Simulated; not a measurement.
System: Cl on a slab of content SnS.

The given structure:
```xyz
6
Lattice="4.0584 0.0000 0.0000 0.0000 4.0584 0.0000 0.0000 0.0000 22.7394" Properties=species:S:1:pos:R:3 pbc="T T T"
Sn    0.0000    0.0000    8.5000
S     2.0292    2.0292    8.5000
Sn    2.0292    2.0292   11.2617
S     0.0000    0.0000   11.2719
Sn    0.0000    0.0000   14.0429
S     2.0292    2.0292   14.0022
```

Calculation: adsorption at several starting sites on a slab cut from the named crystal, one adsorbate a surface cell, the lower planes held, the adsorption energy counts from the clean slab and the free, spin-polarised adsorbate, negative where bound, plane waves with PAW datasets, Γ-centred k mesh. Level: PBEsol, collinear spin.

crystal formula SnS; crystal space group number 225; Miller index h 1; Miller index k 0; Miller index l 0; top plane SnS; bottom plane SnS; planes 3; surface cell (1, 1); slab thickness as cut 5.74 Å; vacuum 17 Å; surface area 16.47 Å²; wave cutoff 420 eV; k mesh 7×7×1; occupations Gaussian; smearing width 0.05 eV; boundary dipole corrected; adsorbate Cl.

Sites are named by a rule of distances and placed in fractions of the cell vectors a and b; the slab's top layers relax too; key: 1 = top site at (0.00, 0.00); 2 = hollow site at (0.00, 0.50); 3 = bridge site at (0.75, 0.25).

What does the calculation give for the adsorption energy of each starting site?

The adsorbate slid sideways from no. 3 (by 1.2 Å). Among these starts the lowest is no. 3, at −2.708 eV; the next, no. 1, is 0.002 eV higher.

| starting site | adsorption energy (eV) | height over highest slab atom (Å) | lateral move (Å) | dipole change (e Å) |
| --- | --- | --- | --- | --- |
| no. 1 | −2.706 | 2.343 | 0.00 | −0.202 |
| no. 2 | −2.620 | 1.811 | 0.00 | −0.188 |
| no. 3 | −2.708 | 2.342 | 1.21 | −0.201 |

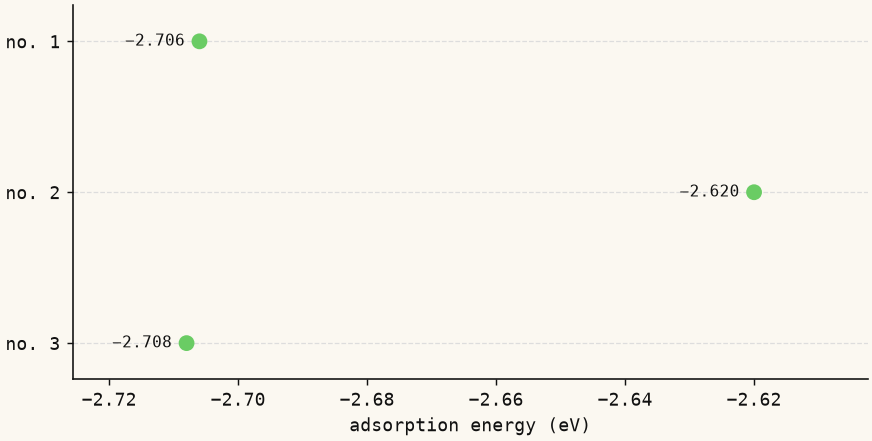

Limits of the calculation: a crossing between the sampled k points may be missed; odd k mesh can miss points on the zone edge; starting moments lost; xc potential rough in thin density.

Time and hardware: 4 timed runs behind this (PBEsol relaxation; inputs of 6 to 7 atoms) took 32 s to 8.4 min of wall time each, on 2 threads of Arm Neoverse V2. Launch command: `dft run input.yaml --threads 2 --pin off --max-ram 5120MiB --backend cpu --events-out ev --progress --plain --runs-dir out`. The hosts were shared, and the program was a development build.
